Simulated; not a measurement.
## Run report: SiC, single-point calculation

The run: single-point calculation of SiC (P6₃mc, 16 atoms in the cell). Method and program: DFT r2SCAN, scalar-relativistic, plane waves, PAW, no spin polarisation.

The structure derives from an entry of the Crystallography Open Database. It belongs to a series of runs on one base structure; here: the database's cell and atoms. Figures and captions count atoms from 1; the log counts them from 0 in places.

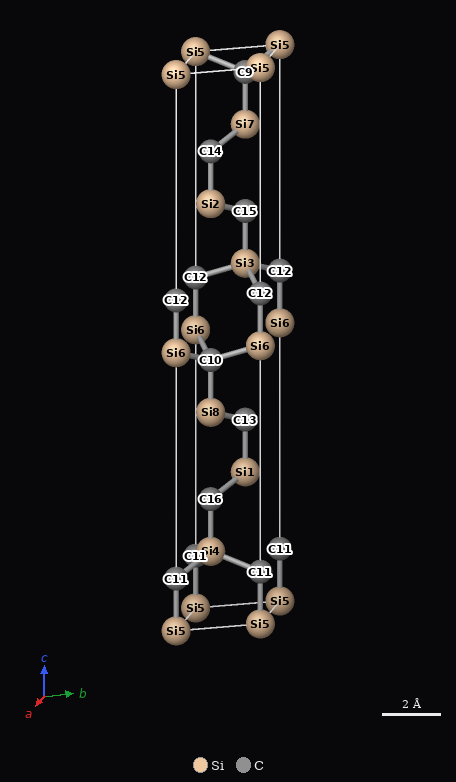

**Figure 1.** The structure (ball-and-stick view of the cell of the calculation, seen slightly off an axis; atoms are numbered from 1 in the order of the input). An atom can appear more than once, as a periodic image.

## Results in brief

| quantity | value |
| --- | --- |
| outcome | converged |
| space group (tolerance 0.01 Å) | P6₃mc (186) |
| electrons treated | 64 |
| free energy | −7130.6724 eV |
| Fermi energy | 10.470 eV |
| gap on the k-point mesh | 2.14 eV |
| pressure | −0.10 GPa |
| largest force (length of the vector) | 0.170 eV/Å |
| hardware | 4 threads of Oxide Virtual Turin-like (Zen 5), 32 GiB of memory available, shared host |
| wall time | 16 s (CPU time 57 s) |
| peak memory | 1 GiB |

## Input
```yaml
crystal:
  lattice:
    - [3.079, 0.0, 0.0]
    - [-1.5395, 2.6664922183, 0.0]
    - [0.0, 0.0, 20.146]
  atoms:
    - { symbol: Si, position: [0.3333333333, 0.6666666667, 0.25] }
    - { symbol: Si, position: [0.6666666667, 0.3333333333, 0.75] }
    - { symbol: Si, position: [0.3333333333, 0.6666666667, 0.625] }
    - { symbol: Si, position: [0.6666666667, 0.3333333333, 0.125] }
    - { symbol: Si, position: [0.0, 0.0, 0.0] }
    - { symbol: Si, position: [0.0, 0.0, 0.5] }
    - { symbol: Si, position: [0.3333333333, 0.6666666667, 0.875] }
    - { symbol: Si, position: [0.6666666667, 0.3333333333, 0.375] }
    - { symbol: C, position: [0.3333333333, 0.6666666667, 0.969] }
    - { symbol: C, position: [0.6666666667, 0.3333333333, 0.469] }
    - { symbol: C, position: [0.0, 0.0, 0.094] }
    - { symbol: C, position: [0.0, 0.0, 0.594] }
    - { symbol: C, position: [0.3333333333, 0.6666666667, 0.344] }
    - { symbol: C, position: [0.6666666667, 0.3333333333, 0.844] }
    - { symbol: C, position: [0.3333333333, 0.6666666667, 0.719] }
    - { symbol: C, position: [0.6666666667, 0.3333333333, 0.219] }
basis:
  ecutwfc: 500
kpoints:
  mp_grid: { grid: [12, 12, 2] }
hamiltonian:
  xc: r2scan
scf:
  occupations: { method: gaussian, width: 0.02 }
output:
  forces: true
  stress: true
  eigenvalues: true
  populations: true
  write_density: true
  write_potential: true
  elf: true
  volumetric_format: npy
```

Launched with:
```bash
dft run input.yaml --threads 4 --pin off --max-ram 10240MiB --backend cpu --events-out ev --progress --plain --runs-dir out
```

## The program's output
```
Engine: dft, x86_64-unknown-linux-gnu
Pseudopotentials: kind: paw
Pseudopotential: Si, paw, valence charge 4, recommended cutoff 500 eV (meta_gga), Si.paw
Pseudopotential: C, paw, valence charge 4, recommended cutoff 500 eV (meta_gga), C.paw
Functional definition: r2SCAN
  parameter k0 = 0.174
  parameter k1 = 0.065
  parameter a1 = 4.9479
  exchange = r2scan_x(k0 = k0, k1 = k1, a1 = a1)
  correlation = r2scan_c
Crystal: 16 atoms, lattice volume = 165.401 Å³
Basis set: ecut = 500 eV, 4225 PW (Γ), exchange–correlation on 96×96×600 points (64 copies of the dense FFT grid, shifted against one another)
Bands: 48, of which v1, the nominal top of the filled ones, is band 32 counted from 1 (31 counted from 0)
Symmetry: 12 space group operations
Space group: P63mc (ITA 186), of the structure as read, at distance tolerance 5.5e-5 Å
k-points: 38 of 288
Non-local potential: Si, projectors of the file, l = 0: 2, l = 1: 2, l = 2: 2
Non-local potential: C, projectors of the file, l = 0: 2, l = 1: 2, l = 2: 1
PAW form: soft (Blöchl's): semilocal exchange-correlation on the pseudo side does not see the compensation charge
PAW frozen core: Si, regenerated for the run's functional (the file was generated under x = pbe(κ = 0.804, μ = 0.2195149727645171), c = pbe(β = 0.06672455060314922))
PAW frozen core: C, regenerated for the run's functional (the file was generated under x = pbe(κ = 0.804, μ = 0.2195149727645171), c = pbe(β = 0.06672455060314922))
PAW one-centre angular grid: Si, 302 points (default); XC on 160 Gauss nodes
PAW one-centre angular grid: C, 302 points (default); XC on 239 of its mesh's 2573 points in the sphere
Initial density: superposition of atomic densities (neutral atoms: chi_scale 0, normalization atom), corrected by the library's trained network
Initial wavefunctions: pseudopotential atomic-orbital guess
Functional: x = r2scan, c = r2scan; τ floored in thin density (d = 2e-4 eV/Å³)
SCF iter   1: F=—  HF=-7130.318343 eV  |F-HF|=—  |Δ(HF+E_count)|=         —  Δρ=5.81e-3  dr2=3.75e-2  dr2_τ=1.55e0  ethr=1.77e-3  ⟨swp⟩=7.0  Hψ=9121  notcnv=0  defer=103
preconditioner: auto → none  [insulator: Δε(μ)=2.083 eV  Ē_g=12.799 eV  σ=0.020 eV  W_gap=1.00  n_scr=14 (ndim 8)  ℏωp=23.1 eV  f_vac=0.000  D(μ)=0.00/eV (n_scr^D=0)  ε∞_Penn≈4.3]
SCF iter   2: F=—  HF=-7130.672728 eV  |F-HF|=—  |Δ(HF+E_count)|=   3.54e-1  Δρ=4.05e-3  dr2=1.54e-2  dr2_τ=3.09e-4  ethr=5.85e-5  ⟨swp⟩=3.0  Hψ=3760  notcnv=0  defer=401
SCF iter   3: F=—  HF=-7130.680022 eV  |F-HF|=—  |Δ(HF+E_count)|=   7.29e-3  Δρ=1.92e-3  dr2=3.73e-2  dr2_τ=4.67e-4  ethr=2.40e-5  ⟨swp⟩=3.2  Hψ=3280  notcnv=0  defer=401  recentre
SCF iter   4: F=—  HF=-7130.672806 eV  |F-HF|=—  |Δ(HF+E_count)|=   7.22e-3  Δρ=6.86e-4  dr2=1.81e-3  dr2_τ=2.58e-5  ethr=2.40e-5  ⟨swp⟩=3.3  Hψ=2911  notcnv=0  defer=401
SCF iter   5: F=—  HF=-7130.672484 eV  |F-HF|=—  |Δ(HF+E_count)|=   3.22e-4  Δρ=3.01e-4  dr2=1.26e-4  dr2_τ=1.24e-5  ethr=2.83e-6  ⟨swp⟩=2.0  Hψ=2609  notcnv=0  defer=401
SCF iter   6: F=—  HF=-7130.672472 eV  |F-HF|=—  |Δ(HF+E_count)|=   1.21e-5  Δρ=7.05e-5  dr2=4.62e-6  dr2_τ=1.65e-7  ethr=1.97e-7  ⟨swp⟩=2.2  Hψ=2523  notcnv=0  defer=401
SCF iter   7: F=—  HF=-7130.672408 eV  |F-HF|=—  |Δ(HF+E_count)|=   6.43e-5  Δρ=1.69e-5  dr2=7.61e-7  dr2_τ=3.82e-8  ethr=7.22e-9  ⟨swp⟩=2.1  Hψ=2711  notcnv=0  defer=401
SCF iter   8: F=—  HF=-7130.672407 eV  |F-HF|=—  |Δ(HF+E_count)|=   9.31e-8  Δρ=7.13e-6  dr2=1.13e-7  dr2_τ=1.87e-9  ethr=1.19e-9  ⟨swp⟩=2.2  Hψ=2335  notcnv=0  defer=401
SCF iter   9: F=-7130.672407 eV  HF=-7130.672407 eV  |F-HF|=5.52e-9  |Δ(HF+E_count)|=   9.30e-9  Δρ=3.92e-6  dr2=1.28e-8  dr2_τ=2.73e-10  ethr=1.56e-10  ⟨swp⟩=16.9  Hψ=13463  notcnv=0
SCF 1 converged in 9 iterations: F = -7130.672407 eV  dr2 = 1.28e-8
  greatest PAW one-centre occupation: 0.659 electrons in one spin orbital (limit 2), on the C atom at site 13 (counted from 0), in its partial waves of l = 0
SCF converged after 9 iterations
Free energy (F): -7130.672407 eV
Harris-Foulkes:  -7130.672407 eV  (|F-HF|=5.52e-9)
Internal energy: -7130.672407 eV  (E = F + TS)
E sigma→0 (E₀):  -7130.672407 eV
Fermi energy:    10.470258 eV
--- Per-component energies (eV) ---
  E_band       = 204.238677
  E_kinetic    = 1088.189241
  E_local      = -830.274939  (includes V_loc(G=0)·N_el)
  E_nonlocal   = 402.874836
  E_hartree    = 260.556906
  E_xc         = -810.861226
  E_vxc        = -949.112424  (∫ρ·V_xc dr)
  E_paw        = -4962.309866  (= ΣΔE_a)
  E_vpaw       = -73.108841  (= ΣTr[D̂ρ^β])
  E_aug_tail   = 0.000066  (compensation charges beyond the density's cutoff)
  E_vtau       = 44.555430  (kinetic-family band-sum trace: ∫τ·v_τ [+ j·A + Jᵃ·Aᵃ] dr)
  E_ewald      = -2278.037772
  E_core_change = -0.809654  (= ΣΔE_core)
  E_smearing   = -0.000000  (= −TS)
  E_closure    = -0.000000  (closes the sum)
  Σ components = -7130.672407   (vs F -7130.672407, Δ=0.00e0)
--- Forces (eV/Å), atoms counted from 1 ---
  atom   1  Si     0.00000000    -0.00000000     0.08656340
  atom   2  Si     0.00000000     0.00000000     0.08656340
  atom   3  Si    -0.00000000     0.00000000     0.06952890
  atom   4  Si     0.00000000    -0.00000000     0.06952890
  atom   5  Si     0.00000000    -0.00000000     0.08208579
  atom   6  Si    -0.00000000     0.00000000     0.08208579
  atom   7  Si     0.00000000    -0.00000000     0.07230389
  atom   8  Si     0.00000000     0.00000000     0.07230389
  atom   9  C     -0.00000000     0.00000000    -0.09205052
  atom  10  C      0.00000000    -0.00000000    -0.09205052
  atom  11  C     -0.00000000     0.00000000    -0.07363668
  atom  12  C      0.00000000    -0.00000000    -0.07363668
  atom  13  C      0.00000000    -0.00000000     0.02489820
  atom  14  C     -0.00000000     0.00000000     0.02489820
  atom  15  C      0.00000000    -0.00000000    -0.16966932
  atom  16  C      0.00000000     0.00000000    -0.16966932
  max |Σ_I F_I| component: 4.73e-5 eV/Å
--- Stress (GPa, compression-positive) ---
        0.101856       0.000000      -0.000000
        0.000000       0.101856       0.000000
       -0.000000       0.000000      -0.516191
  P = ⅓ Tr σ = -0.1042 GPa (-1.042 kbar)
--- Band table (eV; the first three rows and the last of 38) ---
  k-point 0: bands = ["-6.8215", "-6.5297", "-6.4811", "-5.5995", "-5.5710", "-4.2183", "-4.1873", "-3.2008", "0.5556", "2.0509", "2.0905", "4.8964", "4.9178", "7.8317", "7.8566", "8.2189", "8.2189", "8.3110", "8.3110", "8.4165", "8.4165", "8.7030", "8.7030", "8.7795", "8.7795", "9.1522", "9.1522", "9.2174", "9.2174", "9.3991", "9.3991", "9.4010", "15.1821", "15.2474", "15.5820", "15.8463", "16.0601", "16.3203", "16.4377", "16.7708", "16.9370", "16.9370", "16.9385", "16.9385", "17.3026", "17.4043", "17.4043", "17.4770"]
  k-point 1: bands = ["-6.7426", "-6.7426", "-6.1160", "-6.1160", "-4.9320", "-4.9320", "-3.5212", "-3.5212", "1.0055", "1.0055", "3.4226", "3.4226", "6.4227", "6.4227", "8.2506", "8.2506", "8.2506", "8.2506", "8.5352", "8.5352", "8.5352", "8.5352", "8.9543", "8.9543", "8.9702", "8.9702", "8.9702", "8.9702", "9.3427", "9.3427", "9.3427", "9.3427", "15.2101", "15.2101", "15.6900", "15.6900", "16.2656", "16.2656", "16.5698", "16.5698", "16.9432", "16.9432", "16.9432", "16.9432", "17.3054", "17.3054", "17.3910", "17.3910"]
  k-point 2: bands = ["-6.6963", "-6.4057", "-6.3568", "-5.4788", "-5.4500", "-4.1049", "-4.0737", "-3.0968", "0.6704", "2.1447", "2.1841", "4.9338", "4.9546", "7.5114", "7.6284", "7.6908", "7.7167", "7.7886", "7.9697", "8.0973", "8.1819", "8.1996", "8.2649", "8.5532", "8.6152", "8.7423", "8.7850", "8.9575", "9.0750", "9.1298", "9.3237", "9.3500", "15.4777", "15.5760", "15.7796", "16.0674", "16.1692", "16.4632", "16.5294", "16.7049", "16.7954", "16.8882", "17.1184", "17.1538", "17.1623", "17.2150", "17.2915", "17.4366"]
  k-point 37: bands = ["-2.2098", "-2.2098", "-2.0904", "-2.0904", "-2.0765", "-2.0765", "-2.0284", "-2.0284", "1.6572", "1.6572", "1.8958", "1.8958", "1.9254", "1.9254", "2.3656", "2.3656", "3.2274", "3.2274", "3.8767", "3.8767", "4.1240", "4.1240", "4.5980", "4.5980", "6.1004", "6.1004", "6.5136", "6.5136", "6.6982", "6.6982", "7.3165", "7.3165", "13.4346", "13.4346", "13.8139", "13.8139", "14.6591", "14.6591", "16.1874", "16.1874", "16.4558", "16.4558", "18.7193", "18.7193", "19.0248", "19.0248", "19.1960", "19.1960"]
--- Löwdin populations: 16 sites ---
  site symbol       q [e]
     0     Si      2.8941
     1     Si      2.8941
     2     Si      2.8976
     3     Si      2.8976
     4     Si      2.8976
     5     Si      2.8976
     6     Si      2.8825
     7     Si      2.8825
     8      C      5.0200
     9      C      5.0200
    10      C      5.0202
    11      C      5.0202
    12      C      5.0347
    13      C      5.0347
    14      C      5.0237
    15      C      5.0237
  spilling = 0.010297 (of n_electrons = 64.000000)
```

## File populations.tsv
```
# site	symbol	l	j	q
# orbitals = lowdin
# n_electrons = 64.000000
# spilling = 0.010297
0	Si	0_3S	-	0.887402
0	Si	1_3P	-	2.006689
1	Si	0_3S	-	0.887402
1	Si	1_3P	-	2.006689
2	Si	0_3S	-	0.887413
2	Si	1_3P	-	2.010159
3	Si	0_3S	-	0.887413
3	Si	1_3P	-	2.010159
4	Si	0_3S	-	0.887349
4	Si	1_3P	-	2.010271
5	Si	0_3S	-	0.887349
5	Si	1_3P	-	2.010271
6	Si	0_3S	-	0.885273
6	Si	1_3P	-	1.997267
7	Si	0_3S	-	0.885273
7	Si	1_3P	-	1.997267
8	C	0_2S	-	1.169485
8	C	1_2P	-	3.850507
9	C	0_2S	-	1.169485
9	C	1_2P	-	3.850507
10	C	0_2S	-	1.169516
10	C	1_2P	-	3.850696
11	C	0_2S	-	1.169516
11	C	1_2P	-	3.850696
12	C	0_2S	-	1.172915
12	C	1_2P	-	3.861805
13	C	0_2S	-	1.172915
13	C	1_2P	-	3.861805
14	C	0_2S	-	1.170361
14	C	1_2P	-	3.853389
15	C	0_2S	-	1.170361
15	C	1_2P	-	3.853389
```

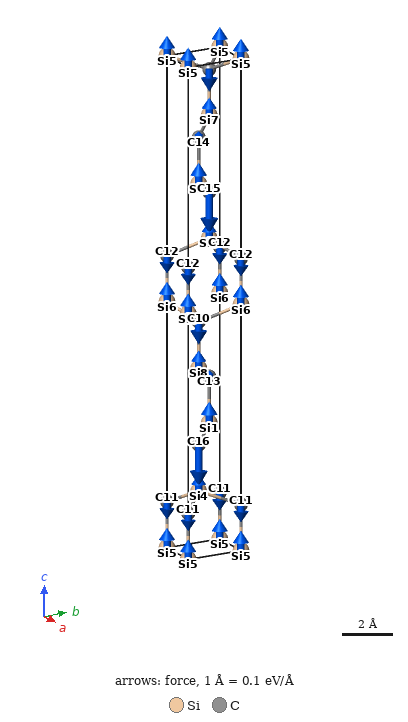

**Figure 2.** Forces on the atoms as blue arrows (ball-and-stick view of the cell of the calculation, seen slightly off an axis; atoms are numbered from 1 in the order of the input). The largest act on C15, C16 (0.17 eV/Å); C9, C10 (0.09 eV/Å); Si1, Si2 (0.09 eV/Å); Si5, Si6 (0.08 eV/Å), among others. The geometry is not a stationary point of this energy.

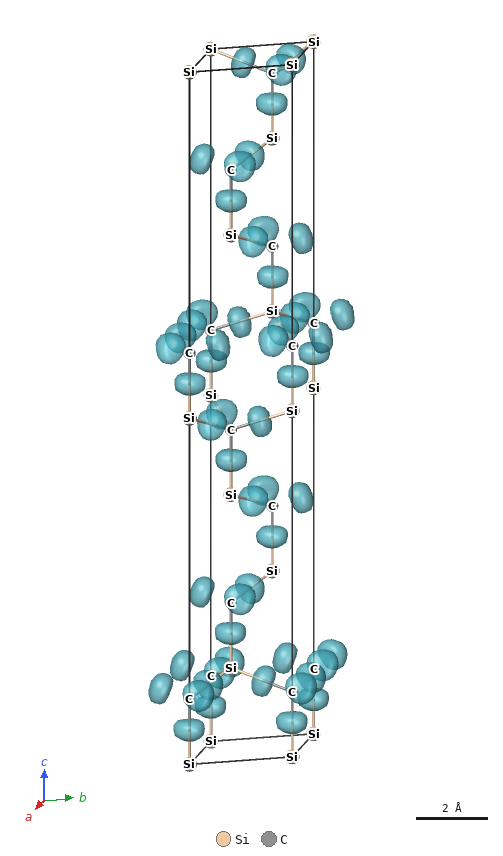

**Figure 3.** Isosurface of the electron localisation function at 0.85 (cyan), seen slightly off an axis. Only the valence region is drawn (cores and ρ < 0.01 e/Å³ removed). Sticks mark near contacts. The outline is the cell set on symmetry axes. Values along some short contacts: Si–C (1.88 Å): the ELF peaks at about 0.95 between the atoms (a shared electron pair). The fields are those of the smooth PAW valence density.

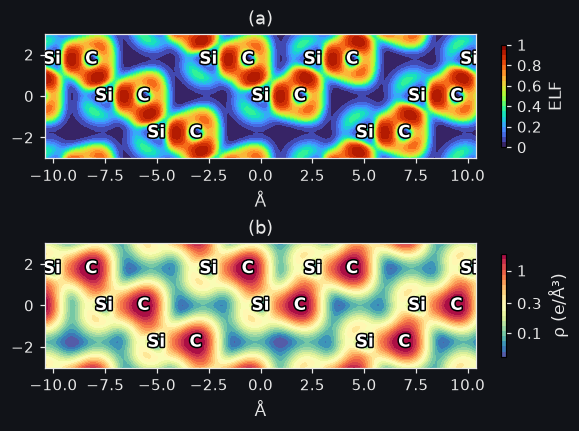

**Figure 4.** (a) ELF; (b) valence charge density (pseudo) on the (110) plane of the conventional cell. The section cuts through Si and C sites. Away from the nuclei the density in this plane falls to 0.04 e/Å³ at its lowest.

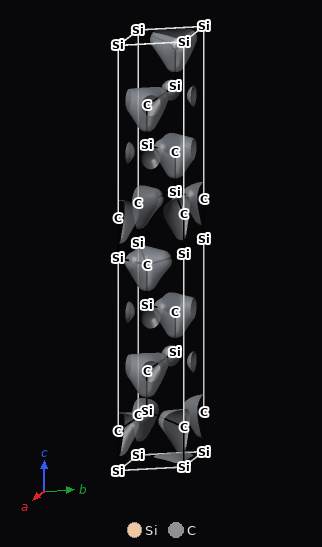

**Figure 5.** Isosurface of the valence electron density at 0.6 e/Å³ (grey), seen slightly off an axis. Sticks mark near contacts. The outline is the cell set on symmetry axes. At this value the density breaks into separate islands; it holds about 45 % of the electrons treated as valence. On the grid the lowest density along these lines, outside the cores, is 0.71 e/Å³ (Si–C, 1.88 Å).
